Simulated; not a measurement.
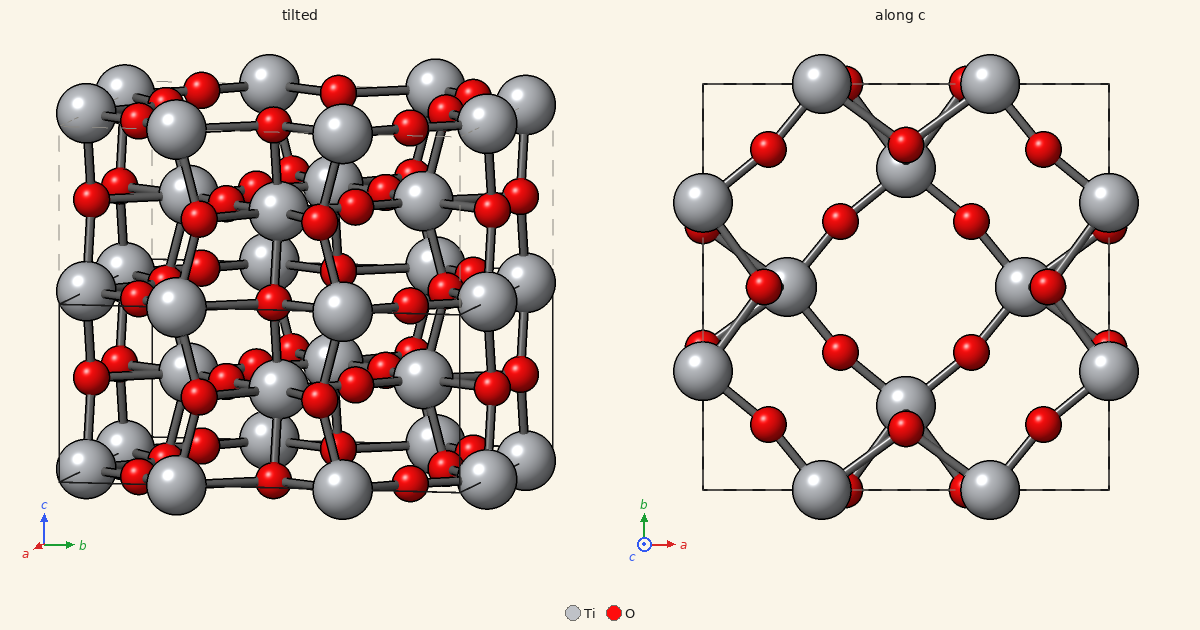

The crystal in a ball-and-stick representation, seen slightly off an axis and along the c axis. Solid lines give the conventional unit cell, repeated here 1×1×2 times.

The solid is TiO₂. It belongs to space group I4/mmm (No. 139) and has a body-centred tetragonal lattice. Cell content 8 Ti, 16 O; Z = 8. Each Ti has six O. O takes two kinds of site: 8j with four Ti; 8h with two Ti. Some metal-metal contacts may not be counted. The bonds build a three-dimensional framework.

Its origin is a structure listed in the Materials Project. It was relaxed with DFT LDA, scalar-relativistic, plane waves, PAW under a constraint or pressure on the cell, so some stress remains.
